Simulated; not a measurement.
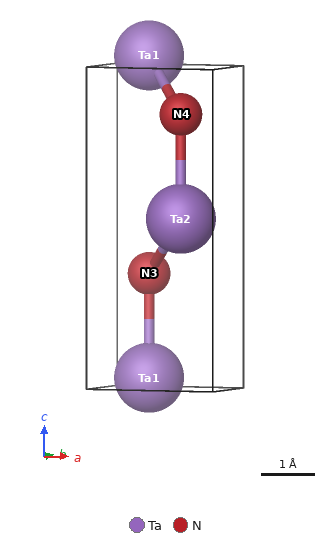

*The starting structure (ball-and-stick view of the cell of the calculation, seen at an oblique angle; atoms are numbered from 1 in the order of the input). An atom can appear more than once, as a periodic image.*

Near neighbours in the periodic cell (some may lie outside the picture): Ta has 4 N at 1.98 to 2.11 Å; N has 4 Ta at 1.98 to 2.11 Å.

**Geometry relaxation of TaN**

TaN (4 atoms in the cell), computed with DFT PBE, scalar-relativistic, plane waves, PAW, no spin polarisation.

The structure comes from a database or a generator, so it may or may not be a known phase. Figures and captions count atoms from 1; the log counts them from 0 in places.

**Output**
```
Engine: dft, aarch64-unknown-linux-gnu
Pseudopotentials: kind: paw
Pseudopotential: Ta, paw, valence charge 13, recommended cutoff 420 eV (normal), Ta.paw
Pseudopotential: N, paw, valence charge 5, recommended cutoff 420 eV (normal), N.paw
Functional definition: PBE
  parameter kappa = 0.804
  parameter beta = 0.06672455060314922
  exchange = pbe_x(kappa = kappa, mu = beta*pi^2/3)
  correlation = pbe_c(beta = beta)
Crystal: 4 atoms, lattice volume = 52.490 Å³
Basis set: ecut = 420 eV, 1005 PW (Γ), exchange–correlation on 48×48×90 points (8 copies of the dense FFT grid, shifted against one another)
Bands: 22, of which v1, the nominal top of the filled ones, is band 18 counted from 1 (17 counted from 0)
Symmetry: 12 space group operations
Space group: P63mc (ITA 186), of the structure as read, at distance tolerance 3.7e-5 Å
k-points: 185 of 2592 (time reversal used)
Non-local potential: Ta, projectors of the file, l = 0: 3, l = 1: 2, l = 2: 2, l = 3: 1
Non-local potential: N, projectors of the file, l = 0: 2, l = 1: 2, l = 2: 1
PAW form: soft (Blöchl's): semilocal exchange-correlation on the pseudo side does not see the compensation charge
PAW one-centre angular grid: Ta, 590 points (default); XC on 64 Gauss nodes
PAW one-centre angular grid: N, 110 points (default); XC on 64 Gauss nodes
Initial density: superposition of atomic densities (neutral atoms: chi_scale 0, normalization atom), corrected by the library's trained network
Initial wavefunctions: pseudopotential atomic-orbital guess
Functional: x = pbe(κ = 0.804, μ = 0.2195149727645171), c = pbe(β = 0.06672455060314922)
SCF iter   1: F=—  HF=-20635.550964 eV  |F-HF|=—  |Δ(HF+E_count)|=         —  Δρ=8.52e-3  dr2=2.54e-2  ethr=1.77e-3  ⟨swp⟩=5.1  Hψ=18193  notcnv=0
preconditioner: auto → Kerker (q_TF=auto, 2.562 Å⁻¹)  [metal: Δε(μ)=0.043 eV  Ē_g=8.449 eV  σ=0.100 eV  W_gap=0.23  n_scr=22 (ndim 8)  ℏωp=22.9 eV  f_vac=0.000  D(μ)=0.75/eV (n_scr^D=2)]
SCF iter   2: F=—  HF=-20635.549257 eV  |F-HF|=—  |Δ(HF+E_count)|=   1.71e-3  Δρ=4.51e-3  dr2=5.76e-3  ethr=7.05e-5  ⟨swp⟩=1.0  Hψ=5550  notcnv=0
SCF iter   3: F=—  HF=-20635.549455 eV  |F-HF|=—  |Δ(HF+E_count)|=   1.98e-4  Δρ=1.67e-3  dr2=1.34e-3  ethr=1.60e-5  ⟨swp⟩=2.7  Hψ=5951  notcnv=0
SCF iter   4: F=—  HF=-20635.549358 eV  |F-HF|=—  |Δ(HF+E_count)|=   9.75e-5  Δρ=3.65e-4  dr2=3.65e-5  ethr=3.72e-6  ⟨swp⟩=2.0  Hψ=5430  notcnv=0
SCF iter   5: F=—  HF=-20635.549366 eV  |F-HF|=—  |Δ(HF+E_count)|=   8.25e-6  Δρ=4.56e-5  dr2=9.74e-7  ethr=1.01e-7  ⟨swp⟩=2.6  Hψ=6486  notcnv=0
SCF iter   6: F=-20635.549367 eV  HF=-20635.549367 eV  |F-HF|=1.31e-8  |Δ(HF+E_count)|=   5.69e-7  Δρ=1.11e-5  dr2=8.13e-8  ethr=2.78e-10  ⟨swp⟩=10.0  Hψ=29228  notcnv=0
SCF 1 converged in 6 iterations: F = -20635.549367 eV  dr2 = 8.13e-8
  greatest PAW one-centre occupation: 0.999 electrons in one spin orbital (limit 2), on the Ta atom at site 1 (counted from 0), in its partial waves of l = 0
relax step   1: F+E_penalty+E_count = -20635.54936664 eV  Δ(F+E_penalty+E_count) = +0.000e0 eV  max|allowed force component| = 2.558e-2 eV/Å  Δτ_max = 0.0000 Å  P = +0.169 GPa  Ω = 52.490 Å³  (6 SCF iters, dr2 threshold 1.00e-7 eV, accepted)
Crystal: 4 atoms, lattice volume = 52.537 Å³
Basis set: ecut = 420 eV, 1029 PW (Γ), exchange–correlation on 48×48×90 points (8 copies of the dense FFT grid, shifted against one another)
Initial density: handed on by an earlier stage of this run
Initial wavefunctions: those handed on with the density
iter 1 solved again at ethr=3.67e-8 eV; its pass at ethr=3.10e-3 eV (dr2=1.32e-5 eV) is discarded
SCF iter   1: F=—  HF=-20635.549296 eV  |F-HF|=—  |Δ(HF+E_count)|=         —  Δρ=1.68e-4  dr2=1.21e-5  ethr=3.67e-8  ⟨swp⟩=2.0  Hψ=23746  notcnv=0
preconditioner: auto → Kerker (q_TF=auto, 2.562 Å⁻¹)  [metal: Δε(μ)=0.051 eV  Ē_g=8.475 eV  σ=0.100 eV  W_gap=0.27  n_scr=22 (ndim 8)  ℏωp=22.9 eV  f_vac=0.000  D(μ)=0.76/eV (n_scr^D=2)]
SCF iter   2: F=—  HF=-20635.549295 eV  |F-HF|=—  |Δ(HF+E_count)|=   7.76e-7  Δρ=6.45e-5  dr2=1.60e-6  ethr=3.35e-8  ⟨swp⟩=2.0  Hψ=5582  notcnv=0
SCF iter   3: F=—  HF=-20635.549295 eV  |F-HF|=—  |Δ(HF+E_count)|=   3.48e-7  Δρ=3.04e-5  dr2=4.19e-7  ethr=9.09e-10  ⟨swp⟩=9.1  Hψ=26535  notcnv=0
SCF iter   4: F=-20635.549294 eV  HF=-20635.549294 eV  |F-HF|=1.80e-9  |Δ(HF+E_count)|=   1.09e-7  Δρ=5.73e-6  dr2=1.59e-8  ethr=9.09e-10  ⟨swp⟩=10.0  Hψ=28965  notcnv=0
SCF 2 converged in 4 iterations: F = -20635.549294 eV  dr2 = 1.59e-8
  greatest PAW one-centre occupation: 0.999 electrons in one spin orbital (limit 2), on the Ta atom at site 0 (counted from 0), in its partial waves of l = 0
relax step   2: F+E_penalty+E_count = -20635.54929441 eV  Δ(F+E_penalty+E_count) = +7.222e-5 eV  max|allowed force component| = 1.103e-2 eV/Å  Δτ_max = 0.0004 Å  P = -0.063 GPa  Ω = 52.537 Å³  energy of the carried Pulay correction = -1.121e-4 eV  (4 SCF iters, dr2 threshold 3.27e-7 eV, accepted)
Crystal: 4 atoms, lattice volume = 52.524 Å³
iter 1 solved again at ethr=2.04e-9 eV; its pass at ethr=3.10e-3 eV (dr2=7.34e-7 eV) is discarded
SCF iter   1: F=—  HF=-20635.549331 eV  |F-HF|=—  |Δ(HF+E_count)|=         —  Δρ=4.50e-5  dr2=9.36e-7  ethr=2.04e-9  ⟨swp⟩=3.1  Hψ=25962  notcnv=0
preconditioner: auto → Kerker (q_TF=auto, 2.562 Å⁻¹)  [metal: Δε(μ)=0.052 eV  Ē_g=8.476 eV  σ=0.100 eV  W_gap=0.27  n_scr=22 (ndim 8)  ℏωp=22.9 eV  f_vac=0.000  D(μ)=0.76/eV (n_scr^D=2)]
SCF iter   2: F=—  HF=-20635.549333 eV  |F-HF|=—  |Δ(HF+E_count)|=   1.56e-6  Δρ=2.36e-5  dr2=2.94e-7  ethr=2.04e-9  ⟨swp⟩=2.3  Hψ=5529  notcnv=0
SCF iter   3: F=—  HF=-20635.549333 eV  |F-HF|=—  |Δ(HF+E_count)|=   9.72e-8  Δρ=7.94e-6  dr2=3.61e-8  ethr=8.16e-10  ⟨swp⟩=2.0  Hψ=5881  notcnv=0
SCF iter   4: F=-20635.549333 eV  HF=-20635.549333 eV  |F-HF|=3.86e-10  |Δ(HF+E_count)|=   8.45e-9  Δρ=2.27e-6  dr2=2.70e-9  ethr=6.51e-11  ⟨swp⟩=8.0  Hψ=23591  notcnv=0
SCF 3 converged in 4 iterations: F = -20635.549333 eV  dr2 = 2.70e-9
relax step   3: F+E_penalty+E_count = -20635.54933259 eV  Δ(F+E_penalty+E_count) = -3.818e-5 eV  max|allowed force component| = 3.419e-3 eV/Å  Δτ_max = 0.0001 Å  P = -0.018 GPa  Ω = 52.524 Å³  energy of the carried Pulay correction = -8.191e-5 eV  (4 SCF iters, dr2 threshold 2.34e-8 eV, accepted)
Initial wavefunctions: pseudopotential atomic-orbital guess (no wavefunctions were taken with the density)
iter 1 solved again at ethr=1.43e-8 eV; its pass at ethr=3.10e-3 eV (dr2=5.16e-6 eV) is discarded
SCF iter   1: F=—  HF=-20635.549384 eV  |F-HF|=—  |Δ(HF+E_count)|=         —  Δρ=1.05e-4  dr2=1.22e-7  ethr=1.43e-8  ⟨swp⟩=3.4  Hψ=30807  notcnv=0
SCF iter   2: F=—  HF=-20635.549408 eV  |F-HF|=—  |Δ(HF+E_count)|=   2.32e-5  Δρ=5.33e-5  dr2=3.21e-8  ethr=3.39e-10  ⟨swp⟩=1.7  Hψ=4452  notcnv=0
SCF iter   3: F=—  HF=-20635.549415 eV  |F-HF|=—  |Δ(HF+E_count)|=   7.02e-6  Δρ=6.70e-7  dr2=3.37e-10  ethr=8.92e-11  ⟨swp⟩=1.0  Hψ=4074  notcnv=0
SCF iter   4: F=—  HF=-20635.549415 eV  |F-HF|=—  |Δ(HF+E_count)|=  8.00e-11  Δρ=4.84e-7  dr2=1.32e-10  ethr=1.00e-12  ⟨swp⟩=7.7  Hψ=21677  notcnv=0
SCF iter   5: F=-20635.549415 eV  HF=-20635.549415 eV  |F-HF|=1.46e-11  |Δ(HF+E_count)|=  2.55e-11  Δρ=1.59e-7  dr2=1.70e-11  ethr=1.00e-12  ⟨swp⟩=4.6  Hψ=18220  notcnv=0
SCF 4 converged in 5 iterations: F = -20635.549415 eV  dr2 = 1.70e-11
relax step   4: F+E_penalty+E_count = -20635.54941461 eV  Δ(F+E_penalty+E_count) = -8.202e-5 eV  max|allowed force component| = 3.400e-3 eV/Å  Δτ_max = 0.0000 Å  P = -0.015 GPa  Ω = 52.524 Å³  stress off target by 2.02e-2 GPa  SCF on the basis re-selected at this cell (its energy is not comparable with the rows above)  (5 SCF iters)
```

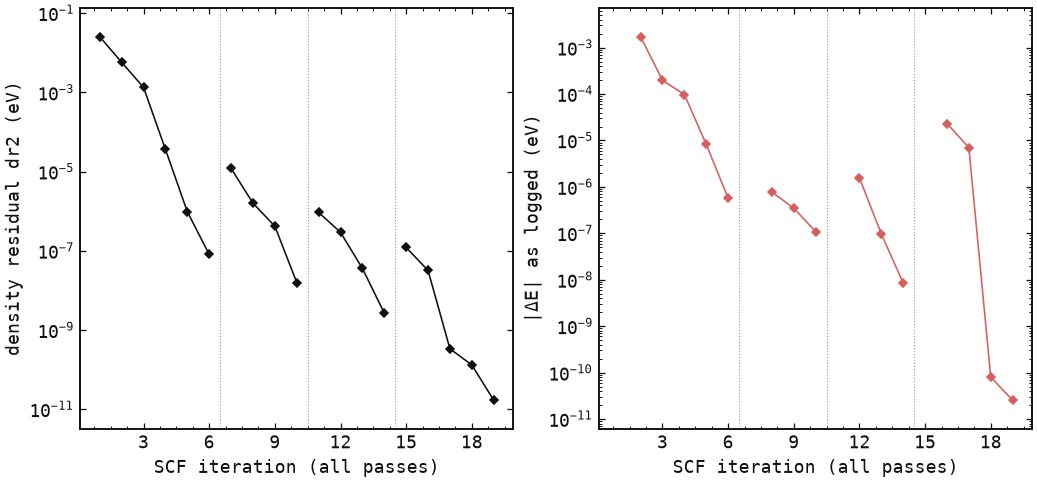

*Convergence of the self-consistent field: density residual dr2 and size of the energy change against the SCF iteration. The dotted lines part the SCF passes of the relaxation: geometry steps, rejected trials and re-solves on a re-selected basis.*

The passes take 6, 4, 4 and 5 iterations.

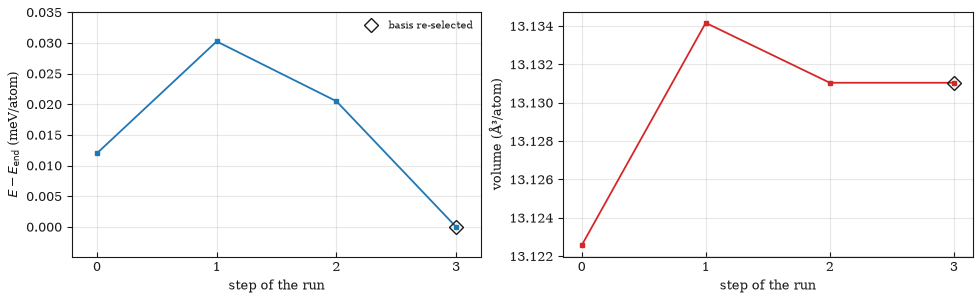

*Progress of the relaxation, step by step (the first geometry is step 0 here and step 1 in the log).*

After 2 geometry steps the energy has risen by next to nothing (0.0 meV per atom). Largest force component: 0.026 eV/Å at the start, 0.0034 eV/Å at the end. The pressure goes from 0.17 to −0.02 GPa. The atoms keep their places relative to the cell (all moves are under 0.005 Å). The volume changes by +0.1 %, with a = b 3.151 → 3.152 Å (0.0 %), c 6.103 → 6.105 Å (0.0 %). The space group stays P6_3mc (No. 186). A last SCF at the same geometry on a re-selected plane-wave basis shifts the energy by next to nothing (0.0 meV per atom). (Atoms are counted from 1 in the order of the input.)

```
basis re-selected at this cell: Δ(F+E_penalty+E_count) = -8.202e-5 eV, ΔP = +0.002 GPa vs the last step (what re-selecting the basis moved, of the pressure what is left beyond the Pulay correction that the steps carried, after the strain that the cell walked since its last selection, with what the two solves' SCF thresholds leave and, on support functions, any second-order correction that the steps lacked; it is no measure of the basis error at this ecutwfc). This SCF's stress stands 2.02e-2 GPa from its target on what of the cell is left free (relax.cell.stress_tol is 5.00e-2 GPa) and its largest allowed force component is 3.40e-3 eV/Å (relax.f_tol is 1.00e-2 eV/Å): within both
SCF converged after 5 iterations
Free energy (F): -20635.549415 eV
Harris-Foulkes:  -20635.549415 eV  (|F-HF|=1.46e-11)
Internal energy: -20635.545607 eV  (E = F + TS)
E sigma→0 (E₀):  -20635.547511 eV
Entropy (-TS):   -0.003808 eV (-0.952 meV/atom)
Fermi energy:    16.284845 eV
--- Per-component energies (eV) ---
  E_band       = -247.389758
  E_kinetic    = 992.432315
  E_local      = -1656.097618  (includes V_loc(G=0)·N_el)
  E_nonlocal   = 120.508451
  E_hartree    = 560.263284
  E_xc         = -556.427263
  E_vxc        = -559.976929  (∫ρ·V_xc dr)
  E_paw        = -17048.133936  (= ΣΔE_a)
  E_vpaw       = -264.782964  (= ΣTr[D̂ρ^β])
  E_aug_tail   = 0.000467  (compensation charges beyond the density's cutoff)
  E_ewald      = -3048.091308
  E_smearing   = -0.003808  (= −TS)
  E_closure    = -0.000000  (closes the sum)
  Σ components = -20635.549415   (vs F -20635.549415, Δ=0.00e0)
--- Forces (eV/Å), atoms counted from 1 ---
  atom   1  Ta    -0.00000000    -0.00000000    -0.00339830
  atom   2  Ta     0.00000000     0.00000000    -0.00339830
  atom   3  N      0.00000000     0.00000000     0.00340131
  atom   4  N     -0.00000000    -0.00000000     0.00340131
  max |Σ_I F_I| component: 6.01e-6 eV/Å
--- Stress (GPa, compression-positive) ---
       -0.012851       0.000000       0.000000
        0.000000      -0.012851       0.000000
        0.000000       0.000000      -0.020196
  P = ⅓ Tr σ = -0.0153 GPa (-0.153 kbar)
--- Band table (eV; the first three rows and the last of 185) ---
  k-point 0: bands = ["-52.4030", "-52.3932", "-19.2921", "-18.9624", "-18.7139", "-18.7139", "-18.6861", "-18.6861", "-0.6463", "0.8698", "9.0121", "9.3598", "10.9584", "10.9584", "11.8146", "11.8146", "15.4266", "15.5845", "16.4354", "16.4354", "18.4614", "18.4614"]
  k-point 1: bands = ["-52.4026", "-52.3936", "-19.2800", "-18.9754", "-18.7128", "-18.7128", "-18.6871", "-18.6871", "-0.5905", "0.8108", "8.9845", "9.3123", "10.9847", "10.9847", "11.7734", "11.7734", "15.5374", "15.7355", "16.4926", "16.4926", "18.2979", "18.2979"]
  k-point 2: bands = ["-52.4015", "-52.3946", "-19.2453", "-19.0122", "-18.7098", "-18.7098", "-18.6901", "-18.6901", "-0.4308", "0.6429", "8.9309", "9.1932", "11.0616", "11.0616", "11.6613", "11.6613", "15.8312", "16.0991", "16.6593", "16.6593", "17.9832", "17.9832"]
  k-point 184: bands = ["-52.3640", "-52.3640", "-19.1529", "-19.1529", "-19.0358", "-19.0358", "-18.9769", "-18.9769", "0.9347", "0.9347", "9.9037", "9.9037", "9.9075", "9.9075", "11.8978", "11.8978", "15.3326", "15.3326", "16.7924", "16.7924", "19.4281", "19.4281"]
--- Relaxed structure (3 steps of the walk, 3 accepted, 1 SCFs on fresh bases) ---
  F+E_penalty+E_count = -20635.54941461 eV   max|allowed force component| = 3.400e-3 eV/Å   (the final SCF, on the basis selected at the relaxed cell)
  cell:  # Å, volume = 52.5242 Å³
    - [3.151893578905754, 0.0, -4.288925611007739e-34]
    - [-1.575946789452877, 2.7296199093574347, -1.5844790298857821e-34]
    - [-8.371195744831981e-34, 2.0895289378701704e-33, 6.104996655835063]
  atoms:
    - { symbol: Ta, position: [0.3333333333333333, 0.6666666666666666, 0.030547406290957268] }
    - { symbol: Ta, position: [0.6666666666666666, 0.3333333333333333, 0.5305474062909572] }
    - { symbol: N, position: [0.3333333333333333, 0.6666666666666666, 0.35445258370904265] }
    - { symbol: N, position: [0.6666666666666666, 0.3333333333333333, 0.8544525837090425] }
```

**Trajectory as extended XYZ (Å, eV, eV/Å), 4 frames, from step=1 to step=4**
```
4
Lattice="3.1514 0.0000 0.0000 -1.5757 2.7292 0.0000 0.0000 0.0000 6.1029" Properties=species:S:1:pos:R:3:forces:R:3 step=1 energy=-20635.54937 pressure_GPa=0.17
Ta    0.0000    1.8195    0.1869    0.0000   0.0000  -0.0255
Ta    1.5757    0.9097    3.2383    0.0000   0.0000  -0.0255
N     0.0000    1.8195    2.1627    0.0000   0.0000   0.0256
N     1.5757    0.9097    5.2142    0.0000   0.0000   0.0256
4
Lattice="3.1524 0.0000 0.0000 -1.5762 2.7301 0.0000 0.0000 0.0000 6.1044" Properties=species:S:1:pos:R:3:forces:R:3 step=2 energy=-20635.54929 pressure_GPa=-0.06
Ta    0.0000    1.8200    0.1866    0.0000   0.0000  -0.0110
Ta    1.5762    0.9100    3.2388    0.0000   0.0000  -0.0110
N     0.0000    1.8200    2.1637    0.0000   0.0000   0.0110
N     1.5762    0.9100    5.2159    0.0000   0.0000   0.0110
4
Lattice="3.1519 0.0000 0.0000 -1.5759 2.7296 0.0000 0.0000 0.0000 6.1050" Properties=species:S:1:pos:R:3:forces:R:3 step=3 energy=-20635.54933 pressure_GPa=-0.02
Ta    0.0000    1.8197    0.1865    0.0000   0.0000  -0.0034
Ta    1.5759    0.9099    3.2390    0.0000   0.0000  -0.0034
N     0.0000    1.8197    2.1639    0.0000   0.0000   0.0034
N     1.5759    0.9099    5.2164    0.0000   0.0000   0.0034
4
Lattice="3.1519 0.0000 0.0000 -1.5759 2.7296 0.0000 0.0000 0.0000 6.1050" Properties=species:S:1:pos:R:3:forces:R:3 step=4 energy=-20635.54942 pressure_GPa=-0.02
Ta    0.0000    1.8197    0.1865    0.0000   0.0000  -0.0034
Ta    1.5759    0.9099    3.2390    0.0000   0.0000  -0.0034
N     0.0000    1.8197    2.1639    0.0000   0.0000   0.0034
N     1.5759    0.9099    5.2164    0.0000   0.0000   0.0034
```

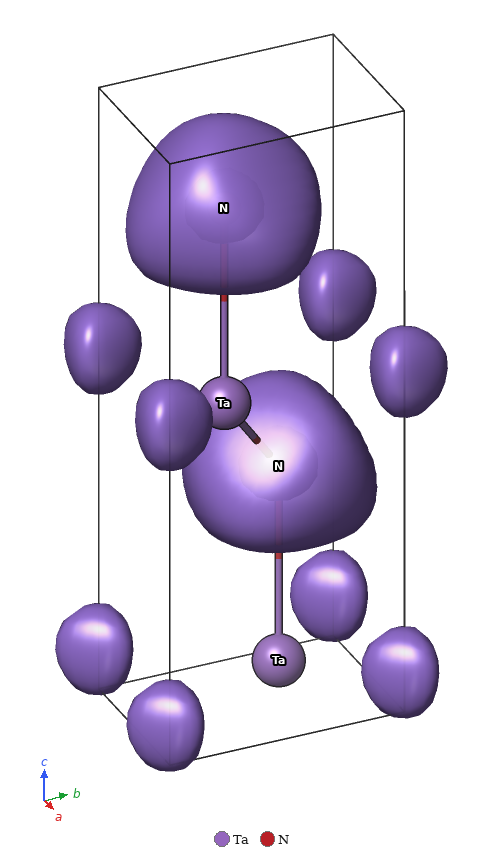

*Isosurface of the electron localisation function at 0.6 (purple), seen slightly off an axis. Only the valence region is drawn (cores and ρ < 0.01 e/Å³ removed). Sticks mark near contacts. The outline is the cell set on symmetry axes.*

Values along some short contacts: Ta–N (1.98 Å): the ELF peaks at about 0.85 in the valence shell of N, 0.6 Å from its nucleus, and drops to about 0.30 between the two atoms. Ta–N (2.11 Å): the ELF peaks at about 0.80 in the valence shell of N, 0.6 Å from its nucleus, and drops to about 0.25 between the two atoms; a polar contact without a shared pair, in a metal. In a PAW calculation such maps are meaningful between the atoms, not at the nuclei.

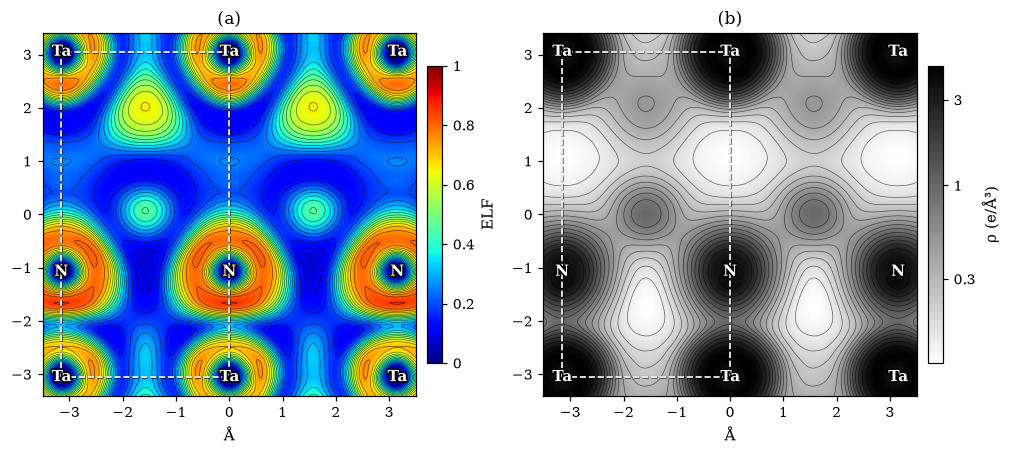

*(a) ELF; (b) valence charge density (pseudo) on the (100) plane of the conventional cell.*

The section cuts through Ta and N sites. Ta–N (1.98 Å): the density is about 1 e/Å³ at the midpoint; the ELF peaks at about 0.85 in the valence shell of N, 0.6 Å from its nucleus, and drops to about 0.30 between the two atoms. Away from the nuclei the density in this plane falls to 0.1 e/Å³ at its lowest. The strong features right at Ta lie inside the PAW spheres (semicore, d or f shells) and say nothing about bonding.

The run was set up as follows.

**Input file**
```yaml
crystal:
  lattice:
    - [3.151411181, 0.0, 0.0]
    - [-1.5757055905, 2.7292021405, 0.0]
    - [0.0, 0.0, 6.1029218168]
  atoms:
    - { symbol: Ta, position: [0.3333333333, 0.6666666667, 0.030621354] }
    - { symbol: Ta, position: [0.6666666667, 0.3333333333, 0.530621354] }
    - { symbol: "N", position: [0.3333333333, 0.6666666667, 0.354378636] }
    - { symbol: "N", position: [0.6666666667, 0.3333333333, 0.854378636] }
basis:
  ecutwfc: 420
kpoints:
  mp_grid: { grid: [18, 18, 8] }
hamiltonian:
  xc: pbe
scf:
  occupations: { method: gaussian, width: 0.1 }
output:
  forces: true
  stress: true
  eigenvalues: true
  write_density: true
  write_potential: true
  elf: true
  volumetric_format: npy
relax:
  adjacent_minimum: "off"
  f_tol: 0.01
  max_steps: 80
  cell: { stress_tol: 0.05 }
```

Launch command:
```bash
dft run input.yaml --threads 1 --pin off --max-ram 2560MiB --backend cpu --events-out ev --progress --plain --runs-dir out
```

**Key numbers**

| quantity | value |
| --- | --- |
| outcome | converged |
| space group (tolerance 0.01 Å) | P6₃mc (186) |
| electrons treated | 36 |
| free energy | −20635.5494 eV |
| Fermi energy | 16.285 eV |
| gap on the k-point mesh | none (metallic) |
| pressure | −0.02 GPa |
| final volume | 52.52 Å³ |
| largest force (length of the vector) at the end | 0.003 eV/Å |
| final cell | a = 3.152 Å, b = 3.152 Å, c = 6.105 Å, α = 90.00°, β = 90.00°, γ = 120.00° |
| hardware | 1 thread of Arm Neoverse V1, 24 GiB of memory available, shared host |
| wall time | 1.9 min |
| peak memory | 0.5 GiB |

**Notes**

Spin–orbit coupling is left out, which matters for Ta.
